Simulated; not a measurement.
Here is a crystal structure:

```cif
data_structure
_symmetry_space_group_name_H-M 'P 1'
_symmetry_Int_Tables_number 1
_cell_length_a 4.8548
_cell_length_b 3.7095
_cell_length_c 6.9615
_cell_angle_alpha 90.000
_cell_angle_beta 90.000
_cell_angle_gamma 90.000
_cell_volume 125.37
loop_
_atom_site_label
_atom_site_type_symbol
_atom_site_fract_x
_atom_site_fract_y
_atom_site_fract_z
_atom_site_occupancy
Co1 Co 0.96470 0.75000 0.22102 1
Co2 Co 0.03530 0.25000 0.77898 1
Co3 Co 0.53530 0.25000 0.72102 1
Co4 Co 0.46470 0.75000 0.27898 1
Co5 Co 0.82780 0.75000 0.56345 1
Co6 Co 0.17220 0.25000 0.43655 1
Co7 Co 0.67220 0.25000 0.06345 1
Co8 Co 0.32780 0.75000 0.93655 1
Si1 Si 0.29957 0.75000 0.60354 1
Si2 Si 0.70043 0.25000 0.39646 1
Si3 Si 0.20043 0.25000 0.10354 1
Si4 Si 0.79957 0.75000 0.89646 1
```

What crystal do these data define?

Its composition is Co$_{2}$Si. The atoms follow space group Pnma (No. 62); the Bravais lattice is primitive orthorhombic. The cell has 12 atoms, namely 8 Co, 4 Si. Each Si atom is coordinated by ten Co at 2.27 to 2.58 Å. Not all metal-metal contacts are counted. The bonds build a three-dimensional framework.

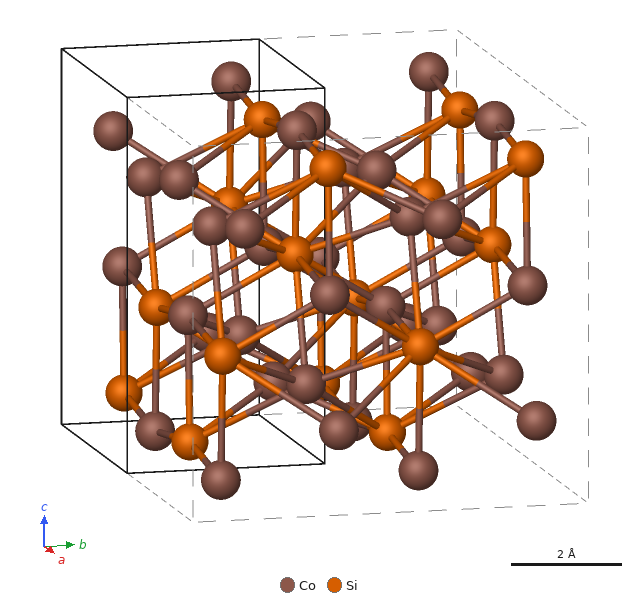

This ball-and-stick model is shown slightly off an axis. A 2×2×1 array of cells is drawn; the conventional unit cell has the solid edges. Colours: cobalt brown, silicon orange.

The structure comes from a structure as deposited in the Crystallography Open Database. Earlier steps of the study, as a rule a relaxation of our own, may have changed the cell and positions, so they can lie some per cent off the listed ones. It was set up as input for a calculation with the program.

Timing: the r2SCAN cell relaxation behind this (12 atoms in its input) was stopped at its time limit after 9.3 min of wall time on 4 threads of Arm Neoverse V1, with a peak memory of 2.8 GiB. The command was `dft run input.yaml --threads 4 --pin off --max-ram 9216MiB --backend cpu --events-out ev --progress --plain --runs-dir out`. The host was shared, and the program was a development build.
